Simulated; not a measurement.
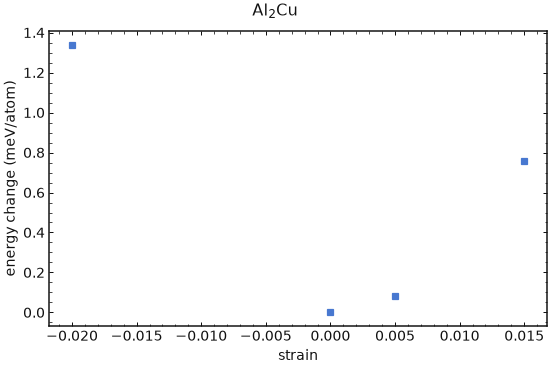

The figure shows the energy change against strain for Al₂Cu, space group P4/mmm (No. 123).

Starting cell:
```xyz
3
Lattice="4.0880 0.0000 0.0000 0.0000 4.0880 0.0000 0.0000 0.0000 2.8513" Properties=species:S:1:pos:R:3 pbc="T T T"
Al    2.0440    0.0000    1.4257
Al    0.0000    2.0440    1.4257
Cu    0.0000    0.0000    0.0000
```

Calculation: homogeneous strain of a crystal along one Voigt pattern with engineering shear, fractional coordinates fixed, by plane-wave density functional theory with PAW datasets, free energies less that of the undisturbed cell; scalar-relativistic. Level: r2SCAN, no spin polarisation.

- wave cutoff: 500 eV
- k mesh: 12×12×16
- occupations: Gaussian
- smearing width: 0.15 eV
- k shift: (0, 0, 0) (mesh steps)
- start: relaxed
- strain pattern: (0, 0, 0, 0, 1, 0) (xx yy zz yz xz xy with engineering shear)

The point at strain −0.010 is left out of the plot. What does the calculation give there?

| strain | energy change (meV/atom) |
| --- | --- |
| −0.010 | 0.34 |

Cost: 5 of the runs behind this (r2SCAN single point; inputs of 3 atoms) took 48 s to 2.2 min of wall time each (median 2.1 min), on one thread of Intel Xeon at 2.5 GHz (Skylake/Cascade Lake). The hosts were shared with other jobs. The program was a development build.
